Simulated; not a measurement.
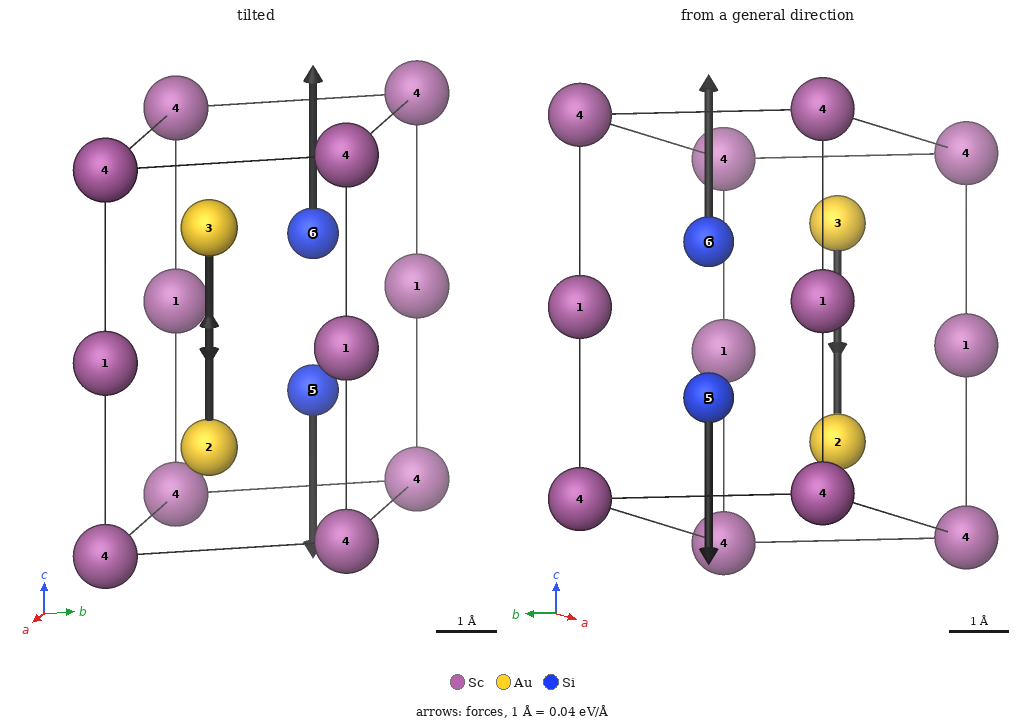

This spheres-only model is shown slightly off an axis and from a general direction. The wireframe shows the simulation cell. The arrows are the computed forces on the atoms.

System: ScSiAu. Setup: DFT, PAW plane waves, PBE; a basis cut at 420 eV, 7×7×4 k-mesh, Methfessel-Paxton smearing of 0.23 eV, no spin polarisation.

Q: Has this structure been optimised to equilibrium?

A: No. The atoms still feel forces of up to about 0.1 eV/Å, above a usual threshold of 0.01 to 0.03 eV/Å.

Q: Which atom is furthest from force balance?

A: Si5 and Si6, about 0.1 eV/Å.

The structure is a structure as deposited in the Crystallography Open Database, scaled to 98.2 % of the listed volume; no relaxation was done. It was run through an electronic-structure code as a DFT input.

The run behind this (6 atoms in its input) took 62 s of wall time on one thread (processor not recorded). The program was a development build.
